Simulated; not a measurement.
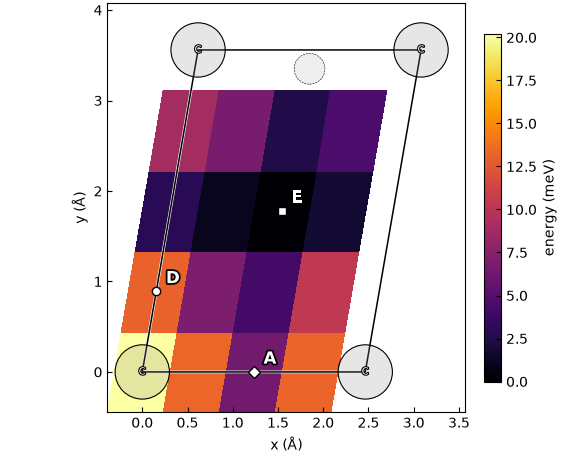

CO on a C(111) slab cut from the Fmmm phase, its upper half relaxed before the scan (12 atoms of substrate and one adsorbate in a 2 × 1 cell). CO (O end down) is moved over the surface cell at a fixed height above a rigid substrate; the origin of the map has the adsorbate above C11; the height is held at 3.10 Å. Places are given modulo a cell vector. The map is drawn in real space over the plane of the surface. The scan uses a 4 × 4 grid. Places are given in fractions of the 1 × 1 surface cell. Energies are in meV, from the lowest grid point. At a fixed height the lowest place need not be the adsorption site. The calculation used DFT PBE+D3(BJ), scalar-relativistic, plane waves, PAW. Settings: cutoff 420 eV, k-mesh 6×8×1, gaussian smearing 0.05 eV, no spin polarisation.

Drawn: one coloured cell a grid point, labelled circles for the atoms of the top layer and small ones for the second layer, the outline of one cell of the plane, lettered points.

Rank the lettered points by energy, lowest first.

E (0.0 meV), A (6.4 meV), D (13.0 meV).

PAW datasets: the set soft_1.

Time and hardware: the run behind this (14 atoms in its input) took 15 min (wall time) on one thread of Arm Neoverse V2. Command: `dft run input.yaml --threads 1 --pin off --max-ram 3072MiB --backend cpu --events-out ev --progress --plain --runs-dir out`. The host was shared, and the program was a development build.
